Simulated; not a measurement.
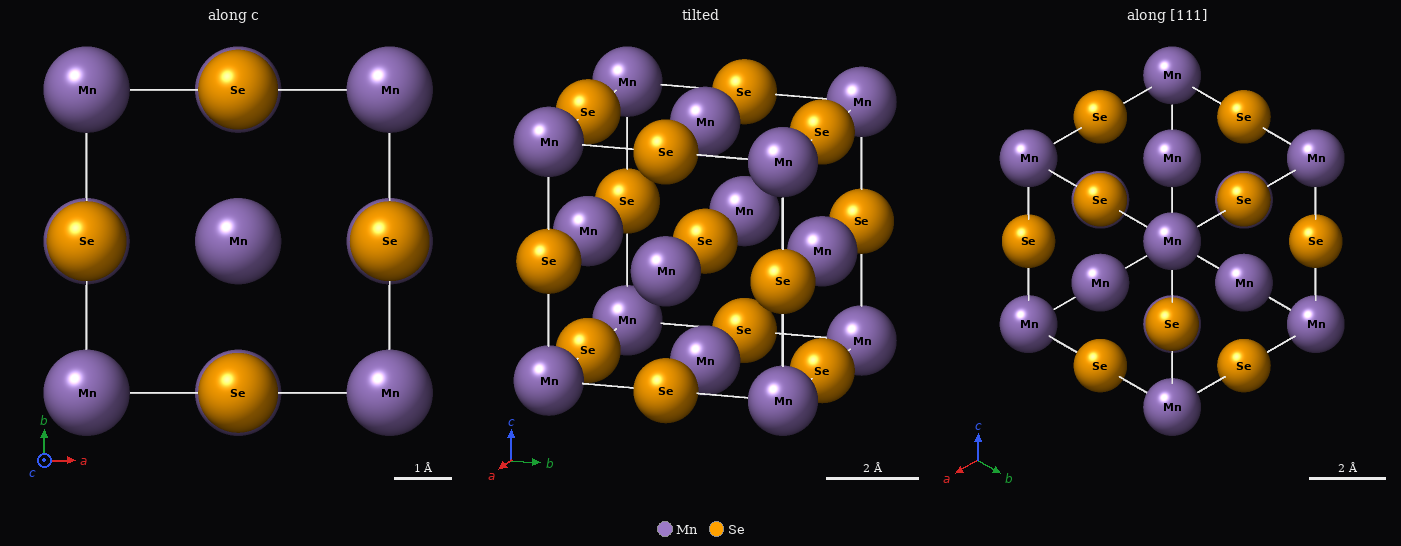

This spheres-only model is shown along the c axis, slightly off an axis and along [111]. The parallelepiped is the conventional unit cell.

Lattice: a = 5.382 Å, b = 5.382 Å, c = 5.382 Å, α = 90.00°, β = 90.00°, γ = 90.00°.

### What ratio of elements does the structure have?

MnSe. The cell holds 4 Mn, 4 Se, counting shared atoms by their share.

### What kind of lattice is this?

Face-centred cubic.

### Space group?

Fm-3m (No. 225), with Mn on 4a and Se on 4b.

### Structure type?

Rock salt (NaCl type).

The cell started as a structure as deposited in the Crystallography Open Database. The cell was then strained or its atoms displaced on purpose. It was the input of a calculation with the program.

Cost: the PBE single point with spin-orbit coupling behind this (2 atoms in its input) took 28 s of wall time on 4 threads of Arm Neoverse V2, with a peak memory of 0.81 GiB. The host was shared with other jobs. The program was a development build.
